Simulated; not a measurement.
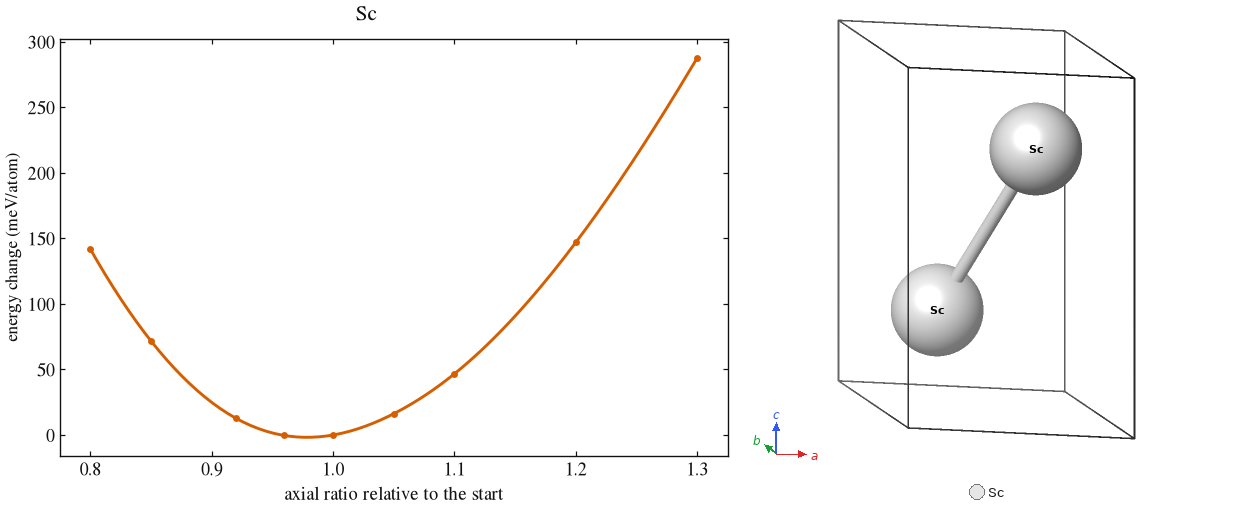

The picture above shows the energy change against relative axial ratio for Sc, space group P6_3/mmc (No. 194). The cell is drawn beside the plot.

Starting cell:
```yaml
crystal:
  lattice:
    - [3.30880, 0.00000, 0.00000]
    - [-1.65440, 2.86550, 0.00000]
    - [0.00000, 0.00000, 5.26800]
  atoms:
    - { symbol: Sc, position: [0.33333, 0.66667, 0.25000] }
    - { symbol: Sc, position: [0.66667, 0.33333, 0.75000] }
```

How it was computed, with an electronic-structure code: deformation of a crystal at fixed volume, lengths along the axis scaled against those across it, fractional coordinates fixed, by plane-wave density functional theory with PAW datasets, free energies less that of the undisturbed cell, pressure positive in compression; scalar-relativistic. Level: PBE, no spin polarisation.

- wave cutoff: 420 eV
- k mesh: 18×18×10
- occupations: Gaussian
- smearing width: 0.15 eV
- k shift: (0, 0, 0) (mesh steps)
- start: as given
- path: axial
- axis direction: (0, 0, 1) (Cartesian unit vector)

From this curve and the settings, what does the calculation give for the pressure at the same points?

The pressure goes from −0.278 GPa at relative axial ratio 0.80 to 1.080 GPa at 1.30, not monotonically, with a low of −0.707 GPa at 0.92, and changes sign near 1.16.

```csv
axial ratio relative to the start,pressure (GPa)
0.80,-0.278
0.85,-0.549
0.92,-0.707
0.96,-0.697
1.00,-0.618
1.05,-0.426
1.10,-0.247
1.20,0.154
1.30,1.080
```

Note: reference crystal is not relaxed; the atomic fractions, and in a volume scan the shape, are frozen while scaling, which makes layered, chain and framework solids too stiff.

Run times: 9 of the runs behind this (PBE single point; inputs of 2 atoms) needed 7.6 to 11 s of wall time each (median 8.9 s), on one thread of Arm Neoverse V1. Launch command: `dft run input.yaml --threads 1 --pin off --max-ram 2560MiB --backend cpu --events-out ev --progress --plain --runs-dir out`. The hosts were shared, so the times are rough. The program was a development build.
